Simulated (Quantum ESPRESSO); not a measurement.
**Electronic-structure run of MoS$_{2}$ (part 2 of 2)**

Continued. System: MoS$_{2}$ (P-6m2, 3 atoms in the cell). Method: Kohn-Sham DFT of a periodic cell, r2SCAN, SG15 PBE 1.2, no spin polarisation (Quantum ESPRESSO 7.5); cutoff 952.4 eV, 10×10×2 k-mesh, fermi-dirac of 0.05 eV. The structure derives from a Materials Project entry.

Geometry of the input (Å; fractional positions):
```
3.1841  0.0000  0.0000
-1.5921  2.7575  0.0000
0.0000  0.0000  17.3346
Mo 0.0000  0.0000  0.0000
S  0.3333  0.6667  0.9105
S  0.3333  0.6667  0.0895
```

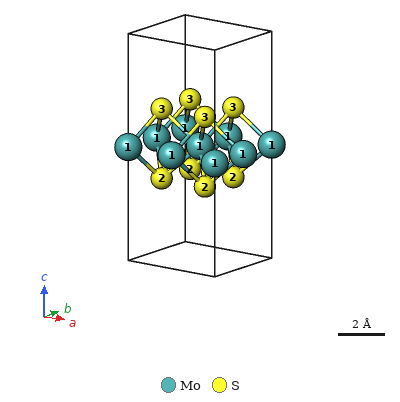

**Figure 1.** The input geometry (ball-and-stick view of the 2 × 2 repeat of the cell, with the vacuum cut short, seen slightly off an axis; atoms are numbered from 1 in the order of the input). An atom can appear more than once, as a periodic image.

**Output, continued**
```
     total energy              =    -174.70526684 Ry
     estimated scf accuracy    <     138.94753386 Ry

     iteration # 12     ecut=    70.00 Ry     beta= 0.50
     Davidson diagonalization with overlap
     ethr =  1.00E-02,  avg # of iterations =  7.7

     negative rho (up,down):  2.837E-01 0.000E+00

     total energy              =    -178.34740907 Ry
     estimated scf accuracy    <       7.31727060 Ry

     iteration # 13     ecut=    70.00 Ry     beta= 0.50
     Davidson diagonalization with overlap
     ethr =  1.00E-02,  avg # of iterations =  3.3

     negative rho (up,down):  3.490E-01 0.000E+00

     total energy              =    -178.21033715 Ry
     estimated scf accuracy    <       6.67629686 Ry

     iteration # 14     ecut=    70.00 Ry     beta= 0.50
     Davidson diagonalization with overlap
     ethr =  1.00E-02,  avg # of iterations =  1.3

     negative rho (up,down):  6.007E-01 0.000E+00

     total energy              =    -178.00215351 Ry
     estimated scf accuracy    <       2.41881351 Ry

     iteration # 15     ecut=    70.00 Ry     beta= 0.50
     Davidson diagonalization with overlap
     ethr =  9.30E-03,  avg # of iterations =  2.1

     negative rho (up,down):  5.199E-01 0.000E+00

     total energy              =    -178.43363070 Ry
     estimated scf accuracy    <      21.42583858 Ry

     iteration # 16     ecut=    70.00 Ry     beta= 0.50
     Davidson diagonalization with overlap
     ethr =  9.30E-03,  avg # of iterations =  1.0

     negative rho (up,down):  5.839E-01 0.000E+00

     total energy              =    -178.58722135 Ry
     estimated scf accuracy    <      10.91252435 Ry

     iteration # 17     ecut=    70.00 Ry     beta= 0.50
     Davidson diagonalization with overlap
     ethr =  9.30E-03,  avg # of iterations =  1.1

     negative rho (up,down):  7.302E-01 0.000E+00

     total energy              =    -179.10381757 Ry
     estimated scf accuracy    <      10.05857069 Ry

     iteration # 18     ecut=    70.00 Ry     beta= 0.50
     Davidson diagonalization with overlap
     ethr =  9.30E-03,  avg # of iterations =  1.0

     negative rho (up,down):  3.003E-01 0.000E+00

     total energy              =    -177.20766301 Ry
     estimated scf accuracy    <      31.72880719 Ry

     iteration # 19     ecut=    70.00 Ry     beta= 0.50
     Davidson diagonalization with overlap
     ethr =  9.30E-03,  avg # of iterations =  2.0

     negative rho (up,down):  2.465E-01 0.000E+00

     total energy              =    -178.28550825 Ry
     estimated scf accuracy    <       1.00077585 Ry

     iteration # 20     ecut=    70.00 Ry     beta= 0.50
     Davidson diagonalization with overlap
     ethr =  3.85E-03,  avg # of iterations =  2.5

     negative rho (up,down):  2.058E-01 0.000E+00

     total energy              =    -178.30916749 Ry
     estimated scf accuracy    <       0.27822040 Ry

     iteration # 21     ecut=    70.00 Ry     beta= 0.50
     Davidson diagonalization with overlap
     ethr =  1.07E-03,  avg # of iterations =  5.8

     negative rho (up,down):  1.781E-01 0.000E+00

     total energy              =    -178.31306779 Ry
     estimated scf accuracy    <       0.08333416 Ry

     iteration # 22     ecut=    70.00 Ry     beta= 0.50
     Davidson diagonalization with overlap
     ethr =  3.21E-04,  avg # of iterations =  4.7

     negative rho (up,down):  1.625E-01 0.000E+00

     total energy              =    -178.31277326 Ry
     estimated scf accuracy    <       0.05358572 Ry

     iteration # 23     ecut=    70.00 Ry     beta= 0.50
     Davidson diagonalization with overlap
     ethr =  2.06E-04,  avg # of iterations =  2.4

     negative rho (up,down):  1.439E-01 0.000E+00

     total energy              =    -178.30854605 Ry
     estimated scf accuracy    <       0.04183317 Ry

     iteration # 24     ecut=    70.00 Ry     beta= 0.50
     Davidson diagonalization with overlap
     ethr =  1.61E-04,  avg # of iterations =  4.2

     negative rho (up,down):  1.369E-01 0.000E+00

     total energy              =    -178.30611829 Ry
     estimated scf accuracy    <       0.03561852 Ry

     iteration # 25     ecut=    70.00 Ry     beta= 0.50
     Davidson diagonalization with overlap
     ethr =  1.37E-04,  avg # of iterations =  2.8

     negative rho (up,down):  1.285E-01 0.000E+00

     total energy              =    -178.30304928 Ry
     estimated scf accuracy    <       0.03403030 Ry

     iteration # 26     ecut=    70.00 Ry     beta= 0.50
     Davidson diagonalization with overlap
     ethr =  1.31E-04,  avg # of iterations =  2.5

     negative rho (up,down):  1.056E-01 0.000E+00

     total energy              =    -178.30108534 Ry
     estimated scf accuracy    <       0.03042156 Ry

     iteration # 27     ecut=    70.00 Ry     beta= 0.50
     Davidson diagonalization with overlap
     ethr =  1.17E-04,  avg # of iterations =  4.0

     negative rho (up,down):  2.696E-02 0.000E+00

     total energy              =    -178.28408549 Ry
     estimated scf accuracy    <       0.02265222 Ry

     iteration # 28     ecut=    70.00 Ry     beta= 0.50
     Davidson diagonalization with overlap
     c_bands:  1 eigenvalues not converged
     c_bands:  1 eigenvalues not converged
     ethr =  8.71E-05,  avg # of iterations = 12.1

     negative rho (up,down):  1.111E-02 0.000E+00

     total energy              =    -178.28717367 Ry
     estimated scf accuracy    <       0.00296240 Ry

     iteration # 29     ecut=    70.00 Ry     beta= 0.50
     Davidson diagonalization with overlap
     ethr =  1.14E-05,  avg # of iterations =  8.9

     negative rho (up,down):  3.968E-04 0.000E+00

     total energy              =    -178.28785000 Ry
     estimated scf accuracy    <       0.00046418 Ry

     iteration # 30     ecut=    70.00 Ry     beta= 0.50
     Davidson diagonalization with overlap
     ethr =  1.79E-06,  avg # of iterations = 10.9

     negative rho (up,down):  1.428E-05 0.000E+00

     total energy              =    -178.28860428 Ry
     estimated scf accuracy    <       0.00004403 Ry

     iteration # 31     ecut=    70.00 Ry     beta= 0.50
     Davidson diagonalization with overlap
     ethr =  1.69E-07,  avg # of iterations =  9.9

     negative rho (up,down):  4.846E-05 0.000E+00

     total energy              =    -178.28872998 Ry
     estimated scf accuracy    <       0.00000504 Ry

     iteration # 32     ecut=    70.00 Ry     beta= 0.50
     Davidson diagonalization with overlap
     ethr =  1.94E-08,  avg # of iterations =  8.3

     negative rho (up,down):  6.393E-05 0.000E+00

     total energy              =    -178.28873469 Ry
     estimated scf accuracy    <       0.00000050 Ry

     iteration # 33     ecut=    70.00 Ry     beta= 0.50
     Davidson diagonalization with overlap
     ethr =  1.91E-09,  avg # of iterations =  3.2

     negative rho (up,down):  5.478E-06 0.000E+00

     total energy              =    -178.28873323 Ry
     estimated scf accuracy    <       0.00000004 Ry

     iteration # 34     ecut=    70.00 Ry     beta= 0.50
     Davidson diagonalization with overlap
     ethr =  1.65E-10,  avg # of iterations =  4.4

     End of self-consistent calculation

     Number of k-points >= 100: set verbosity='high' to print the bands.

     the Fermi energy is     0.5633 ev

!    total energy              =    -178.28873319 Ry
     estimated scf accuracy    <          4.6E-09 Ry
     smearing contrib. (-TS)   =      -0.00000000 Ry
     internal energy E=F+TS    =    -178.28873319 Ry

     The total energy is F=E-TS. E is the sum of the following terms:
     one-electron contribution =    -904.09225220 Ry
     hartree contribution      =     452.30038783 Ry
     xc contribution           =     -24.75145215 Ry
     ewald contribution        =     298.25458333 Ry

     convergence has been achieved in  34 iterations

     Forces acting on atoms (cartesian axes, Ry/au):

     atom    1 type  1   force =     0.00000020   -0.00000017    0.00000177
     atom    2 type  2   force =    -0.00000032    0.00000017   -0.00122364
     atom    3 type  2   force =     0.00000012   -0.00000000    0.00122187

     Total force =     0.001729     Total SCF correction =     0.000281
     SCF correction compared to forces is large: reduce conv_thr to get better values

     Computing stress (Cartesian axis) and pressure

          total   stress  (Ry/bohr**3)                   (kbar)     P=       -0.26
  -0.00000568   0.00000000   0.00000000           -0.84        0.00        0.00
   0.00000000  -0.00000568  -0.00000000            0.00       -0.84       -0.00
   0.00000000  -0.00000000   0.00000614            0.00       -0.00        0.90

=------------------------------------------------------------------------------=
   JOB DONE.
=------------------------------------------------------------------------------=
```

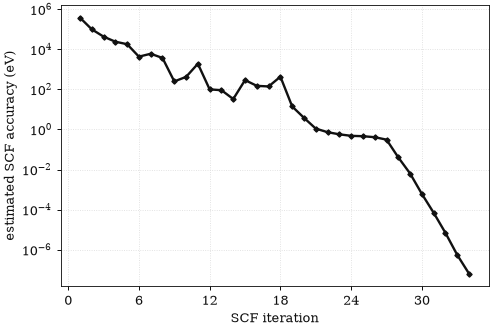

**Figure 2.** Convergence of the self-consistent field: estimated SCF accuracy against the iteration. The field takes 34 iterations in all.

**Results in brief**

- outcome: converged
- space group (tolerance 0.01 Å): P-6m2 (187)
- electrons treated: 26
- free energy: −2425.7418 eV
- Fermi energy: 0.563 eV
- gap on the k-point mesh: 1.82 eV
- gap on the band path: 1.67 eV
- pressure: −0.03 GPa
- largest force (length of the vector): 0.031 eV/Å
- wall time: 14 min (CPU time 57 min)
- peak memory: 1 GiB

Further notes kept with the run: potentials made for another functional. Notes on the run: SCF correction compared to forces is large; negative rho. Points of doubt noted for this run: potentials made for another functional.
